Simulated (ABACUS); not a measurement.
**CoCl$_{2}$: band-structure run (part 1 of 2)**

- system: CoCl$_{2}$ (R-3m, 3 atoms in the cell)
- method: Kohn-Sham DFT of a periodic cell, LDA, PseudoDojo NC SR 0.4.1 LDA stringent, spin-polarised (ABACUS 3.10.1)

The structure derives from an entry of the Crystallography Open Database. It belongs to a series of runs on one base structure; here: bands on the converged density.

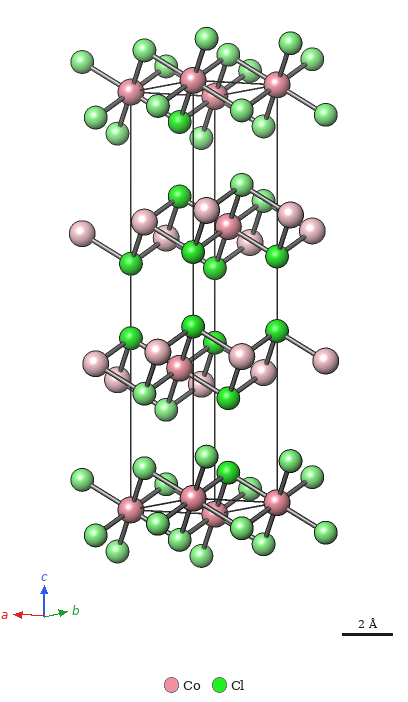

*The input geometry (ball-and-stick view of the cell 3 times as large as that of the calculation, set on its symmetry axes, seen at an oblique angle; neighbours outside the cell are drawn fainter). An atom can appear more than once, as a periodic image.*

Results in brief

- outcome: converged
- space group (tolerance 0.01 Å): R-3m (166)
- electrons treated: 31
- net moment of the cell: 3.00 μB
- integrated absolute moment: 3.01 μB
- hardware: 4 threads of Intel Xeon (Sapphire Rapids), 32 GiB of memory available, shared host
- wall time: 2.1 min (CPU time 8.5 min)
- peak memory: 1.4 GiB

Input file
```
INPUT_PARAMETERS
suffix              CoCl2
calculation         nscf
basis_type          pw
pseudo_dir          ./
symmetry            -1
dft_functional      pz
ecutwfc             105.0
pseudo_rcut         7
nspin               2
nbands              27
ks_solver           dav
smearing_method     fd
smearing_sigma      0.00367493
scf_thr             1e-08
scf_nmax            100
mixing_type         broyden
mixing_beta         0.4
init_chg            file
pw_diag_thr         1e-07
out_band            1
kpar                4
```

File STRU
```
ATOMIC_SPECIES
Co 58.9332 Co.upf
Cl 35.4500 Cl.upf

LATTICE_CONSTANT
1.8897261246

LATTICE_VECTORS
1.7765000000 1.0256627532 5.7863333333
-1.7765000000 1.0256627532 5.7863333333
0.0000000000 -2.0513255064 5.7863333333

ATOMIC_POSITIONS
Cartesian

Co
0.0
1
0.0000000000 0.0000000000 0.0000000000 1 1 1 mag 2

Cl
0.0
2
0.0000000000 0.0000000000 7.1322344672 1 1 1 mag 0
0.0000000000 0.0000000000 10.2267655327 1 1 1 mag 0
```

File KPT
```
K_POINTS
13
Line
0.00000000 0.00000000 0.00000000 10 // G
0.50000000 0.00000000 0.00000000 10 // L
0.50000000 0.18761314 -0.18761314 1 // B1
0.81238686 0.50000000 0.18761314 10 // B
0.50000000 0.50000000 0.50000000 10 // Z
0.00000000 0.00000000 0.00000000 10 // G
0.34380657 0.00000000 -0.34380657 1 // X
0.65619343 0.34380657 0.00000000 10 // Q
0.50000000 0.50000000 0.00000000 10 // F
0.65619343 0.65619343 0.18761314 10 // P1
0.50000000 0.50000000 0.50000000 1 // Z
0.50000000 0.00000000 0.00000000 10 // L
0.81238686 0.34380657 0.34380657 1 // P
```

Launched with:
```bash
OMP_NUM_THREADS=1 mpirun -np 4 abacus > log
```

What the program printed
```
ABACUS v3.10.1

               Atomic-orbital Based Ab-initio Computation at UStc

 ------------------------------------------------------------------------------------

 READING GENERAL INFORMATION
                           global_out_dir = OUT.CoCl2/
                           global_in_card = INPUT
                               pseudo_dir = ./
                              orbital_dir =
                                    DSIZE = 4
                                    GSIZE = 1

 READING UNITCELL INFORMATION
                                    ntype = 2
                  lattice constant (Bohr) = 1.88973
              lattice constant (Angstrom) = 1

 READING ATOM TYPE 1
                               atom label = Co
                      L=0, number of zeta = 1
                      L=1, number of zeta = 1
                      L=2, number of zeta = 1
             number of atom for this type = 1
               magnetization of element 1 = 2

 READING ATOM TYPE 2
                               atom label = Cl
                      L=0, number of zeta = 1
                      L=1, number of zeta = 1
                      L=2, number of zeta = 1
             number of atom for this type = 2
               magnetization of element 2 = 0

                        TOTAL ATOM NUMBER = 3
CARTESIAN COORDINATES ( UNIT =       1.889726124600 Bohr ).
    atom                   x                   y                   z     mag                  vx                  vy                  vz
tauc_Co1            0.0000000000        0.0000000000        0.0000000000  2.0000        0.0000000000        0.0000000000        0.0000000000
tauc_Cl1            0.0000000000        0.0000000000        7.1322344672  0.0000        0.0000000000        0.0000000000        0.0000000000
tauc_Cl2            0.0000000000        0.0000000000       10.2267655327  0.0000        0.0000000000        0.0000000000        0.0000000000

                          Volume (Bohr^3) = 426.895
                             Volume (A^3) = 63.2592

 Lattice vectors: (Cartesian coordinate: in unit of a_0)
              +1.7765            +1.02566            +5.78633
              -1.7765            +1.02566            +5.78633
                   +0            -2.05133            +5.78633
 Reciprocal vectors: (Cartesian coordinate: in unit of 2 pi/a_0)
            +0.281452           +0.162497           +0.057607
            -0.281452           +0.162497           +0.057607
                   +0           -0.324993           +0.057607
 The esolver type has been set to : ksdft_pw

                PAO radial cut off (Bohr) = 7

 Read in pseudopotential file is Co.upf
                     pseudopotential type = NC
          exchange-correlation functional = SLA PW NOGXNOGC
                 nonlocal core correction = 1
                        valence electrons = 17
                                     lmax = 2
                           number of zeta = 4
                     number of projectors = 6
                           L of projector = 0
                           L of projector = 0
                           L of projector = 1
                           L of projector = 1
                           L of projector = 2
                           L of projector = 2
 XC functional updated to : pz
          exchange-correlation functional = PZ
                PAO radial cut off (Bohr) = 7

 Read in pseudopotential file is Cl.upf
                     pseudopotential type = NC
          exchange-correlation functional = SLAPWNOGXNOGC
                 nonlocal core correction = 1
                        valence electrons = 7
                                     lmax = 2
                           number of zeta = 2
                     number of projectors = 6
                           L of projector = 0
                           L of projector = 0
                           L of projector = 1
                           L of projector = 1
                           L of projector = 2
                           L of projector = 2
 XC functional updated to : pz
          exchange-correlation functional = PZ
     initial pseudo atomic orbital number = 18
 The readin total magnetization is 2

 SETUP THE ELECTRONS NUMBER
            electron number of element Co = 17
      total electron number of element Co = 17
            electron number of element Cl = 7
      total electron number of element Cl = 14
            AUTOSET number of electrons:  = 31
                           occupied bands = 16
                                   NBANDS = 27
                                   NLOCAL = 27

%%%%%%%%%%%%%%%%%%%%%%%%%%%%%%%%%%%%%%%%%%%%%%%%%%%%%%%%%%%%%%%%%%%%%%%%%%%%%%%%%%%%%%%%%%%%%%%%%%%%%%%%%%
 Warning: the number of valence electrons in pseudopotential > 9 for Co: [Ar] 3d7 4s2
 Pseudopotentials with additional electrons can yield (more) accurate outcomes, but may be less efficient.
 If you're confident that your chosen pseudopotential is appropriate, you can safely ignore this warning.
%%%%%%%%%%%%%%%%%%%%%%%%%%%%%%%%%%%%%%%%%%%%%%%%%%%%%%%%%%%%%%%%%%%%%%%%%%%%%%%%%%%%%%%%%%%%%%%%%%%%%%%%%%

 SETUP THE PLANE WAVE BASIS
 energy cutoff for charge/potential (unit:Ry) = 420
            fft grid for charge/potential = [ 75, 75, 75 ]
                        fft grid division = [ 1, 1, 1 ]
        big fft grid for charge/potential = [ 75, 75, 75 ]
                                     nbxx = 421875
                                     nrxx = 421875

 SETUP PLANE WAVES FOR CHARGE/POTENTIAL
                    number of plane waves = 61943
                         number of sticks = 2477

 PARALLEL PW FOR CHARGE/POTENTIAL
     PROC   COLUMNS(POT)             PW
        1           2477          61943
 --------------- sum -------------------
        1           2477          61943
                            number of |g| = 4432
                                  max |g| = 37.9841
                                  min |g| = 0

----------- Double Check Mixing Parameters Begin ------------
mixing_type: broyden
mixing_beta: 0.4
mixing_gg0: 1
mixing_gg0_min: 0.1
mixing_beta_mag: 1.6
mixing_gg0_mag: 0
mixing_ndim: 8
----------- Double Check Mixing Parameters End ------------

 SETUP K-POINTS
                                    nspin = 2
                                   nkstot = 94
K-POINTS DIRECT COORDINATES
 KPOINTS    DIRECT_X    DIRECT_Y    DIRECT_Z  WEIGHT
       1  0.00000000  0.00000000  0.00000000  1.0000
       2  0.05000000  0.00000000  0.00000000  1.0000
       3  0.10000000  0.00000000  0.00000000  1.0000
       4  0.15000000  0.00000000  0.00000000  1.0000
       5  0.20000000  0.00000000  0.00000000  1.0000
       6  0.25000000  0.00000000  0.00000000  1.0000
       7  0.30000000  0.00000000  0.00000000  1.0000
       8  0.35000000  0.00000000  0.00000000  1.0000
       9  0.40000000  0.00000000  0.00000000  1.0000
      10  0.45000000  0.00000000  0.00000000  1.0000
      11  0.50000000  0.00000000  0.00000000  1.0000
      12  0.50000000  0.01876131 -0.01876131  1.0000
      13  0.50000000  0.03752263 -0.03752263  1.0000
      14  0.50000000  0.05628394 -0.05628394  1.0000
      15  0.50000000  0.07504526 -0.07504526  1.0000
      16  0.50000000  0.09380657 -0.09380657  1.0000
      17  0.50000000  0.11256788 -0.11256788  1.0000
      18  0.50000000  0.13132920 -0.13132920  1.0000
      19  0.50000000  0.15009051 -0.15009051  1.0000
      20  0.50000000  0.16885183 -0.16885183  1.0000
      21  0.50000000  0.18761314 -0.18761314  1.0000
      22  0.81238686  0.50000000  0.18761314  1.0000
      23  0.78114817  0.50000000  0.21885183  1.0000
      24  0.74990949  0.50000000  0.25009051  1.0000
      25  0.71867080  0.50000000  0.28132920  1.0000
      26  0.68743212  0.50000000  0.31256788  1.0000
      27  0.65619343  0.50000000  0.34380657  1.0000
      28  0.62495474  0.50000000  0.37504526  1.0000
      29  0.59371606  0.50000000  0.40628394  1.0000
      30  0.56247737  0.50000000  0.43752263  1.0000
[... 64 further k points ...]

           k-point number in this process = 24
       minimum distributed K point number = 23
                             nks(nspin=2) = 48
                          nkstot(nspin=2) = 188

[... K-POINTS CARTESIAN COORDINATES: 48 rows ...]

[... K-POINTS DIRECT COORDINATES: 48 rows ...]

 SETUP PLANE WAVES FOR WAVE FUNCTIONS
     energy cutoff for wavefunc (unit:Ry) = 105
              fft grid for wave functions = [ 75, 75, 75 ]
                    number of plane waves = 9277
                         number of sticks = 697

 PARALLEL PW FOR WAVE FUNCTIONS
     PROC   COLUMNS(POT)             PW
        1            697           9277
 --------------- sum -------------------
        1            697           9277

 SETUP NONLOCAL PSEUDOPOTENTIALS IN PLANE WAVE BASIS
 Co non-local projectors:
 projector 1 L=0
 projector 2 L=0
 projector 3 L=1
 projector 4 L=1
 projector 5 L=2
 projector 6 L=2
 Cl non-local projectors:
 projector 1 L=0
 projector 2 L=0
 projector 3 L=1
 projector 4 L=1
 projector 5 L=2
 projector 6 L=2
      TOTAL NUMBER OF NONLOCAL PROJECTORS = 54

 Init Non-Local PseudoPotential table :
 Init Non-Local-Pseudopotential done.

                                     npwx = 7778

 Make real space PAO into reciprocal space.
       max mesh points in Pseudopotential = 701
     dq(describe PAO in reciprocal space) = 0.01
                                    max q = 1234

 number of pseudo atomic orbitals for Co is 4
WARNING: norm of atomic wavefunction # 3 of atomic type Co is 0.999988, renormalized
WARNING: norm of atomic wavefunction # 4 of atomic type Co is 0.997538, renormalized

 number of pseudo atomic orbitals for Cl is 2
WARNING: norm of atomic wavefunction # 2 of atomic type Cl is 0.999911, renormalized

 -------------------------------------------
 NONSELF-CONSISTENT
 -------------------------------------------

                                 init_chg = file
 try to read charge from file
 Read in the charge density: OUT.CoCl2//CoCl2-CHARGE-DENSITY.restart

 PW ALGORITHM --------------- ION=   1  ELEC=   1--------------------------------

 k(1/188) Iter steps (avg)=18 threshold=1e-07
 k(2/188) Iter steps (avg)=17 threshold=1e-07

 k(3/188) Iter steps (avg)=18 threshold=1e-07

 k(4/188) Iter steps (avg)=17 threshold=1e-07

 k(5/188) Iter steps (avg)=17 threshold=1e-07

 k(6/188) Iter steps (avg)=17 threshold=1e-07
 k(7/188) Iter steps (avg)=17 threshold=1e-07
 k(8/188) Iter steps (avg)=17 threshold=1e-07
 k(9/188) Iter steps (avg)=18 threshold=1e-07
```
